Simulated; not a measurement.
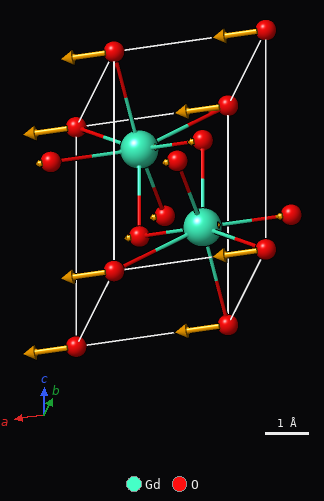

One vibrational mode of a crystal of Gd2O3 at the zone centre. Displacements are drawn as orange arrows; their common scale and sign are arbitrary. A ball-and-stick model of the cell of the calculation, seen from a free direction.

Computed with DFT PBE, scalar-relativistic, plane waves, PAW.

Input
```yaml
crystal:
  lattice:
    - [3.7409833788, 0.0, 0.0]
    - [-1.8704916894, 3.2397866412, 0.0]
    - [0.0, 0.0, 5.9631788282]
  atoms:
    - { symbol: Gd, position: [0.6666666667, 0.3333333333, 0.7510944219], spin: 7.45 }
    - { symbol: Gd, position: [0.3333333333, 0.6666666667, 0.2489055781], spin: 7.45 }
    - { symbol: O, position: [0.0, 0.0, 0.0] }
    - { symbol: O, position: [0.6666666667, 0.3333333333, 0.3547355683] }
    - { symbol: O, position: [0.3333333333, 0.6666666667, 0.6452644317] }
basis:
  ecutwfc: 420
kpoints:
  mp_grid: { grid: [6, 6, 4] }
hamiltonian:
  xc: pbe
scf:
  occupations: { method: gaussian, width: 0.02 }
output:
  eigenvalues: true
  populations: true
magnetization:
  spin_polarized: true
phonons:
  method: dfpt
  dielectric: true
  rigid_motions: translations
  eigenvectors: true
  qmesh: [2, 2, 1]
  temperatures: { t_max: 1000, t_step: 100 }
  qpath:
    path:
      - [[0.0, 0.0, 0.0], [0.5, 0.0, 0.0], [0.33333333, 0.33333333, 0.0], [0.0, 0.0, 0.0], [0.0, 0.0, 0.5], [0.5, 0.0, 0.5], [0.33333333, 0.33333333, 0.5], [0.0, 0.0, 0.5]]
      - [[0.5, 0.0, 0.5], [0.5, 0.0, 0.0]]
      - [[0.33333333, 0.33333333, 0.5], [0.33333333, 0.33333333, 0.0]]
    npoints: 8
```

Launched with:
```bash
dft run input.yaml --threads 1 --pin off --max-ram 2560MiB --backend cpu --events-out ev --progress --plain --runs-dir out
```

Frequencies are those without the non-analytic (LO–TO) term.

> What mode is this, and where does it lie in the spectrum?

This is the E_u mode (doubly degenerate; one member of the set is drawn) at 5.48 THz, optical level 3 of 8, counted from below, infrared-active by symmetry. The O (1a) and O (2d) sublattices move against the Gd sublattice, along a; the kinetic energy is shared as O 92 %, Gd 8 %. Its infrared intensity is 42 (D/Å)²/amu for the set.

The PBE phonon run behind this needed 6.1 min on one thread of AMD EPYC 9R45 (Zen 5), with a peak memory of 1.7 GiB. The host was shared, so the time is rough. The program was a development build.
